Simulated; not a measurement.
Take the following structure.

```
Mo Si
1.0
     4.88343    0.00000    0.00000
     0.00000    4.88343    0.00000
     0.00000    0.00000    4.88343
Mo Si
6 2
Direct
  0.75000 0.50000 0.00000
  0.00000 0.25000 0.50000
  0.25000 0.50000 0.00000
  0.00000 0.75000 0.50000
  0.50000 0.00000 0.25000
  0.50000 0.00000 0.75000
  0.50000 0.50000 0.50000
  0.00000 0.00000 0.00000
```

Say what kind of structure these coordinates give.

The structure is one of SiMo$_{3}$. Space group Pm-3n (No. 223), lattice primitive cubic. It adopts the structure known as Cr₃Si (A15) type. In the cell are 2 Si, 6 Mo, which makes 2 formula units. Around each Mo lie four Si and two Mo (2.73 Å to Si, 2.44 Å to Mo). Every Si atom has twelve Mo at 2.73 Å as neighbours. Not all metal-metal contacts are counted. The bonds build a three-dimensional framework.

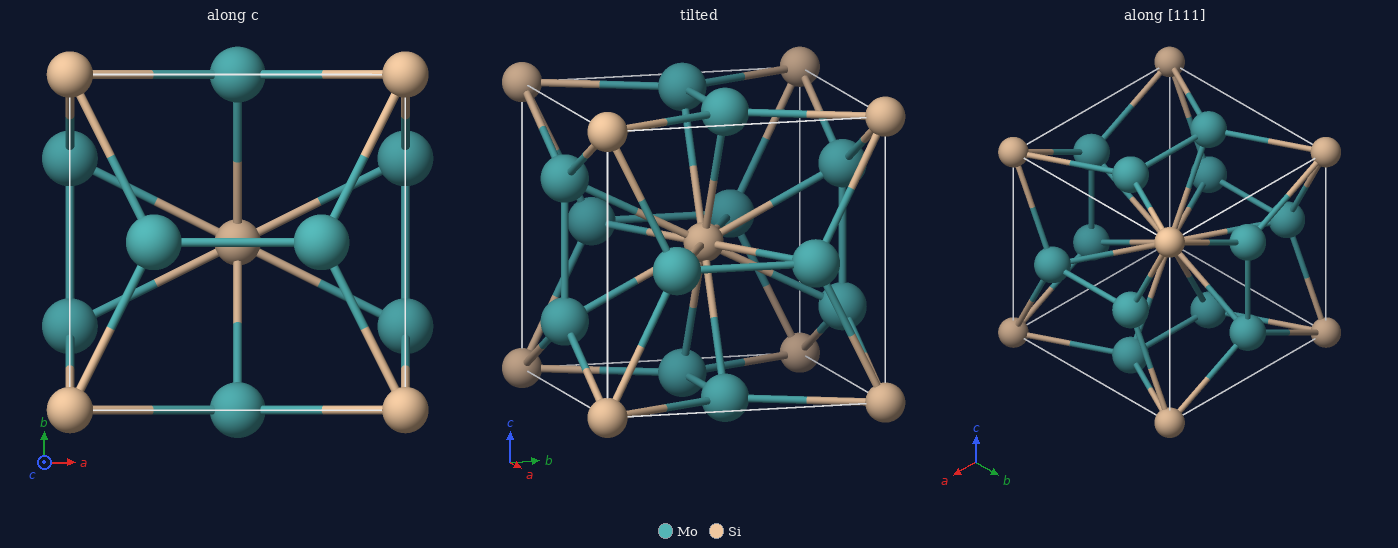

This ball-and-stick model is shown along the c axis, slightly off an axis and along [111]. The outline marks the conventional unit cell.

Where the cell comes from: a structure as deposited in the Crystallography Open Database, scaled to 99.7 % of the listed volume. No relaxation was applied. It went into a calculation with the program.

Run time: the run behind this (16 atoms in its input) took 2.9 min on one thread (processor not recorded). The program was a development build.
